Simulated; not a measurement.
**Run report: WN2, single-point calculation (part 1 of 3)**

System: WN2 (6 atoms in the cell).
Method: DFT, PBE+U, PAW, plane waves, scalar-relativistic, Ueff = 1.3 eV on W d, spin-polarised.

The structure derives from an entry of the Crystallography Open Database. It belongs to a series of runs on one base structure; here: moments +- scaled by 0.4, plain SCF. Figures and captions count atoms from 1; the log counts them from 0 in places.

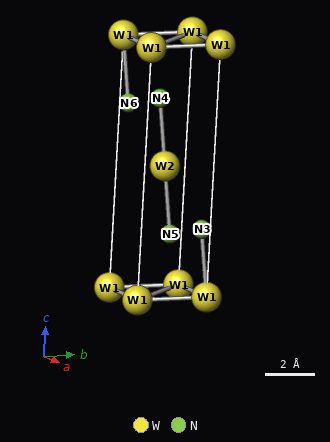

Fig. 1: The structure (ball-and-stick view of the reduced cell, seen slightly off an axis; atoms are numbered from 1 in the order of the input). An atom can appear more than once, as a periodic image.

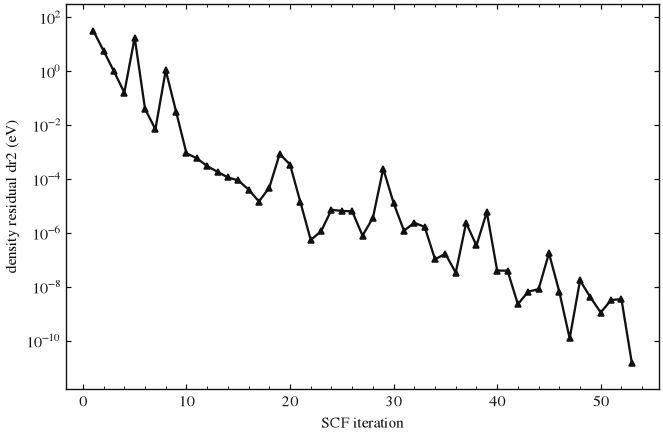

Fig. 2: Convergence of the self-consistent field: density residual dr2 against the SCF iteration. The residual falls unevenly and jumps up by a factor of two or more 14 times on the way down.

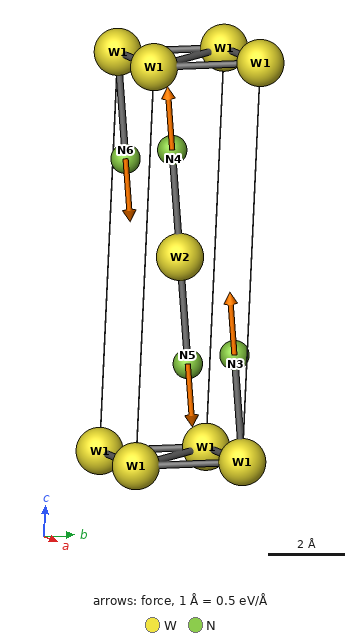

Fig. 3: Forces on the atoms as orange arrows (ball-and-stick view of the reduced cell, seen slightly off an axis; atoms are numbered from 1 in the order of the input). The largest act on all 4 N atoms (0.87 eV/Å). The geometry is not a stationary point of this energy.

The input and output of the run follow.

Input
```yaml
crystal:
  lattice:
    - [-1.44499926, -0.83427071, 10.93334]
    - [1.44499926, -0.83427071, 10.93334]
    - [0.0, 1.66854142, 10.93334]
  atoms:
    - { symbol: W, position: [0.0, 0.0, 0.0], spin: 0.4 }
    - { symbol: W, position: [0.5, 0.5, 0.5], spin: -0.4 }
    - { symbol: "N", position: [0.0885, 0.0885, 0.0885] }
    - { symbol: "N", position: [0.5885, 0.5885, 0.5885] }
    - { symbol: "N", position: [0.4115, 0.4115, 0.4115] }
    - { symbol: "N", position: [0.9115, 0.9115, 0.9115] }
magnetization:
  spin_polarized: true
hamiltonian:
  xc: pbe
  pseudopotentials: { kind: paw }
  hubbard: { sites: [{ species: W, l: d, u_eff: 1.3 }] }
basis:
  ecutwfc: 420
kpoints:
  mp_grid: { grid: [6, 6, 6] }
scf:
  occupations: { method: fermi_dirac, width: 0.05 }
  lower_state_search: "off"
output:
  forces: true
  stress: true
  write_density: true
  write_potential: true
  elf: true
  volumetric_format: npy
```

Command:
```bash
dft run input.yaml --threads 2 --pin off --max-ram 5120MiB --backend cpu --events-out ev --progress --plain --runs-dir out
```

The program's output
```
basis.fft_grid_basis auto: the FFT boxes are laid along the combinations [[1, -1, 0], [0, 1, 0], [0, -1, 1]] of the cell's own vectors, 2.890, 11.060 and 2.890 Å long. The dense box has 20×75×20 points. Along the cell's own vectors, as sized, it would have 75×75×75, 14.06 times as many. [...]
W: projections on atomic orbitals take those of the free atom [Kr 4d10 4f14] 5s2 5p6 5d4 6s2, of charge +0.00 (hamiltonian.pseudopotentials.projection_atoms); the dataset's partial waves leave at most 6.5e-5 of an orbital's norm unspanned inside its sphere
N: projections on atomic orbitals take those of the free atom [He] 2s2 2p3, of charge +0.00 (hamiltonian.pseudopotentials.projection_atoms); the dataset's partial waves leave at most 9.3e-9 of an orbital's norm unspanned inside its sphere
Engine: dft, aarch64-unknown-linux-gnu
Pseudopotentials: kind: paw
Pseudopotential: W, paw, valence charge 14, recommended cutoff 420 eV (normal), W.paw
Pseudopotential: N, paw, valence charge 5, recommended cutoff 420 eV (normal), N.paw
Functional definition: PBE
  parameter kappa = 0.804
  parameter beta = 0.06672455060314922
  exchange = pbe_x(kappa = kappa, mu = beta*pi^2/3)
  correlation = pbe_c(beta = beta)
Crystal: 6 atoms, lattice volume = 79.082 Å³
Basis set: ecut = 420 eV, 1537 PW (Γ), FFT grids on a1−a2, a2, −a2+a3, exchange–correlation on 40×150×40 points (8 copies of the dense FFT grid, shifted against one another)
Bands: 31, of which v1, the nominal top of the filled ones, is band 24 counted from 1 (23 counted from 0)
Symmetry: 12 space group operations
Space group: R-3m (ITA 166), of the structure as read, at distance tolerance 4.3e-5 Å
Magnetic group: BNS 166.102 (UNI 1332), of the structure as read, at distance tolerance 4.3e-5 Å
k-points: 32 of 216
Non-local potential: W, projectors of the file, l = 0: 3, l = 1: 2, l = 2: 2, l = 3: 1
Non-local potential: N, projectors of the file, l = 0: 2, l = 1: 2, l = 2: 1
PAW form: soft (Blöchl's): semilocal exchange-correlation on the pseudo side does not see the compensation charge
PAW one-centre angular grid: W, 590 points (default); XC on 64 Gauss nodes
PAW one-centre angular grid: N, 110 points (default); XC on 64 Gauss nodes
Initial density: superposition of atomic densities (chi_scale 0.1, normalization cell, long waves kept (reshape's long-wave potential 0.11 eV rms))
Starting moments: Σ|m| = 0.8 μB on 2 of 6 sites
Starting magnetic order: antiferromagnet; a translation exchanges its spin sublattices: spin-degenerate at every k-point
Initial wavefunctions: pseudopotential atomic-orbital guess
Functional: x = pbe(κ = 0.804, μ = 0.2195149727645171), c = pbe(β = 0.06672455060314922)
the translation (0.5, 0.5, 0.5) carries every atom to within crystal.symmetry.tolerance of an atom of its element with the starting moment reversed, but both spin channels are solved: the dense FFT box has an odd point count along it
```

The run behind this (6 atoms in its input) took 63 s on 2 threads of Arm Neoverse N1, with a peak memory of 0.49 GiB. The host was shared, and the program was a development build.
